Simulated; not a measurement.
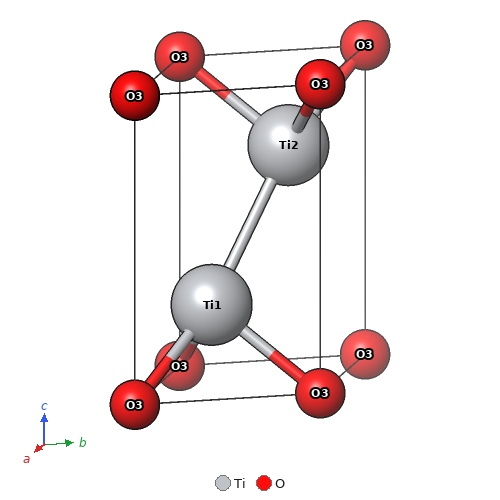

The system is Ti2O (P-3m1, No. 164; 3 atoms in the cell); the picture shows the reference structure. The energy is mapped over volume and the cell's shape. The first coordinate is: volume per atom; the second: c/a of the conventional cell. Nothing is relaxed (fractional coordinates fixed). The scan uses a 7 × 7 grid. Points are written as (first, second). Energies are in meV/atom, from the lowest grid point. The runs have no spin polarisation; a magnetic state may lie lower. Method: DFT PBE+U, scalar-relativistic, plane waves, PAW. Settings: cutoff 520 eV, k-mesh 18×18×10 in the order of the run's cell vectors, gaussian smearing 0.15 eV, U_eff Ti 4 eV, no spin polarisation.

Its coordinates:

```yaml
crystal:
  lattice:
    - [2.99382, 0.00000, 0.00000]
    - [-1.49691, 2.59272, 0.00000]
    - [0.00000, 0.00000, 4.88746]
  atoms:
    - { symbol: Ti, position: [0.66667, 0.33333, 0.26884] }
    - { symbol: Ti, position: [0.33333, 0.66667, 0.73116] }
    - { symbol: O, position: [0.00000, 0.00000, 0.00000] }
```

Range: volume per atom from 11.634 to 13.657 Å³; c/a of the conventional cell from 1.361 to 1.958.

Predict the map.

Answer. The lowest grid point is at (12.646 Å³, 1.633). No other kind of well shows on this grid. The highest grid point, (11.634 Å³, 1.361), lies 266 meV/atom above the lowest. Round the minimum the two coordinates are nearly uncoupled.

| c/a of the conventional cell ↓, volume per atom → | 11.634 | 11.971 | 12.308 | 12.646 | 12.983 | 13.320 | 13.657 |
| --- | --- | --- | --- | --- | --- | --- | --- |
| 1.958 | 228 | 196 | 177 | 168 | 168 | 177 | 193 |
| 1.843 | 135 | 104 | 86 | 79 | 82 | 92 | 110 |
| 1.735 | 72 | 43 | 26 | 21 | 25 | 37 | 56 |
| 1.633 | 50 | 21 | 5 | 0 | 4 | 17 | 37 |
| 1.536 | 74 | 45 | 28 | 23 | 27 | 39 | 58 |
| 1.446 | 147 | 116 | 98 | 91 | 93 | 104 | 122 |
| 1.361 | 266 | 233 | 212 | 203 | 202 | 211 | 226 |

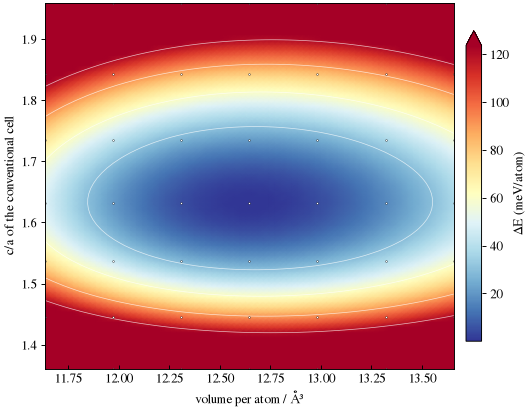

Drawn: a smooth colour map with a few white contour lines, dots at the grid points, one colour for all values above the top of the scale. Between grid points the surface is interpolated.

Each point was launched as `dft run input.yaml --threads 2 --pin off --max-ram 4096MiB --backend cpu --events-out ev --progress --plain --runs-dir out`. Time for the 49 points that were run: 22 min on 2 threads of Arm Neoverse N1, on a shared host.

PAW datasets: the set soft_1.
